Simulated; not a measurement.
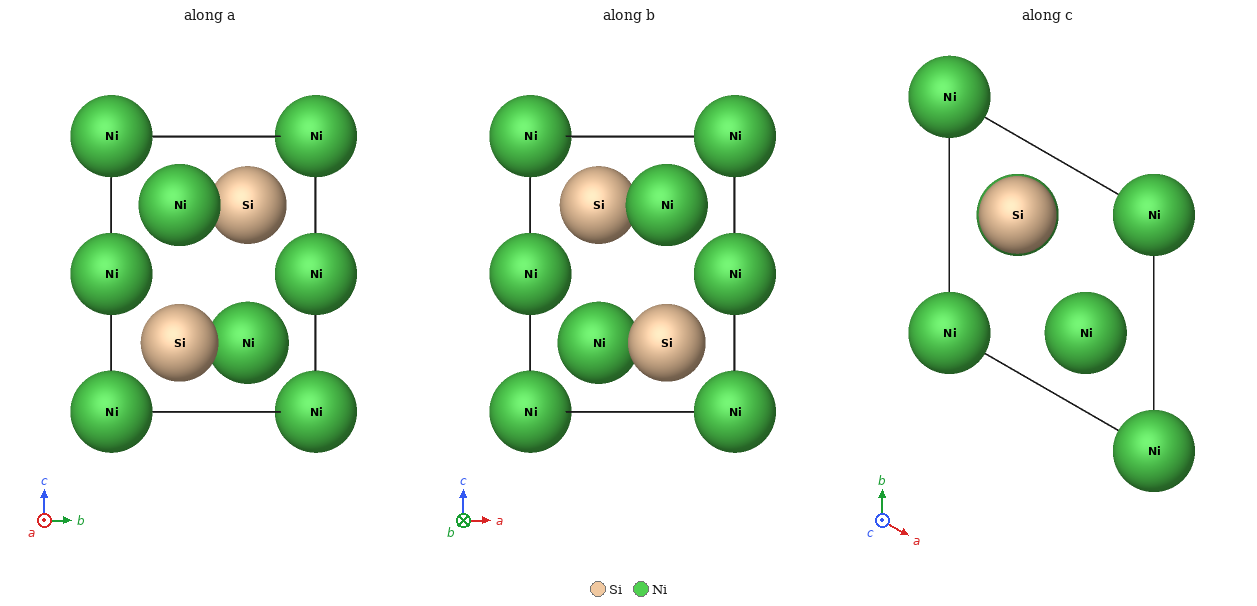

Crystal structure, spheres-only style, seen along the a axis, along the b axis and along the c axis. The parallelepiped is the conventional unit cell.

Lattice: a = 4.15 Å, b = 4.15 Å, c = 4.84 Å, α = 90.00°, β = 90.00°, γ = 120.00°.

The composition is SiNi2.

State the space group and its number.

Answer. P6_3/mmc (No. 194), with Si on 2d, Ni on 2a and Ni on 2c.

Identify the structure type.

Answer. Ni₂In type.

It goes back to a structure as deposited in the Crystallography Open Database. It was relaxed with DFT PBE, scalar-relativistic, plane waves, PAW under a constraint or pressure on the cell, so some stress remains.

At this level of theory the cell isn't at rest (stretched, at -14 GPa), so its distances can differ from those at equilibrium, the more so the softer the solid.

The PBE cell relaxation behind this (6 atoms in its input) took 96 s on one thread of Intel Xeon Platinum 8259CL (Skylake/Cascade Lake), with a peak memory of 0.59 GiB. The host was shared with other jobs. The program was a development build.
